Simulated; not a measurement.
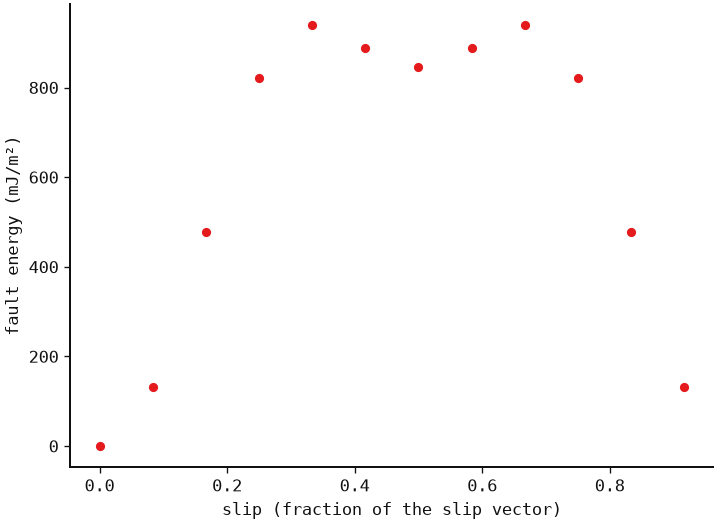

The picture above shows the fault energy against slip for Si, space group P6/mmm (No. 191).

Starting cell:
```yaml
crystal:
  lattice:
    - [-2.60849, 0.00000, 0.00000]
    - [-1.30425, -2.25902, 0.00000]
    - [0.00000, 0.00000, 9.88304]
  atoms:
    - { symbol: Si, position: [0.00000, 0.00000, 0.87500] }
    - { symbol: Si, position: [0.00000, 0.00000, 0.12500] }
    - { symbol: Si, position: [0.00000, 0.00000, 0.37500] }
    - { symbol: Si, position: [0.00000, 0.00000, 0.62500] }
```

Method: rigid slide of a crystal across a plane by tilting cell vector c, one fault a cell, unrelaxed, by plane-wave density functional theory with PAW datasets, free energies less that of the undisturbed cell; scalar-relativistic. Level: LDA, no spin polarisation.

wave cutoff 420 eV; k mesh 26×26×6; occupations Gaussian; smearing width 0.15 eV; k shift (0, 0, 0) (mesh steps); start relaxed; height of the cut 0 (fraction of cell vector c); slip vector (1, 1) (multiples of cell vectors a and b).

The points at slip 0.5833, 0.6667, 0.75, 0.8333 and 0.9167 follow from computed ones by symmetry.

From this curve and the settings, what does the calculation give for the shear traction at the same points?

The shear traction goes from 0.00 GPa at slip 0.0000 to −6.84 GPa at 0.9167, not monotonically, with a high of 10.53 GPa at 0.1667 and a low of −10.53 GPa at 0.8333.

```tsv
slip (fraction of the slip vector)	shear traction (GPa)
0.0000	0.00
0.0833	6.84
0.1667	10.53
0.2500	6.47
0.3333	0.04
0.4167	-1.84
0.5000	-0.07
0.5833	1.84
0.6667	-0.04
0.7500	-6.47
0.8333	-10.53
0.9167	-6.84
```

Run times: 7 of the runs behind this (LDA single point; inputs of 4 atoms) took 9.1 to 37 s of wall time each (median 30 s), on 2 threads of Intel Xeon Platinum 8259CL (Skylake/Cascade Lake). Launch command: `dft run input.yaml --threads 2 --pin off --max-ram 5120MiB --backend cpu --events-out ev --progress --plain --runs-dir out`. The hosts were shared with other jobs. The program was a development build.
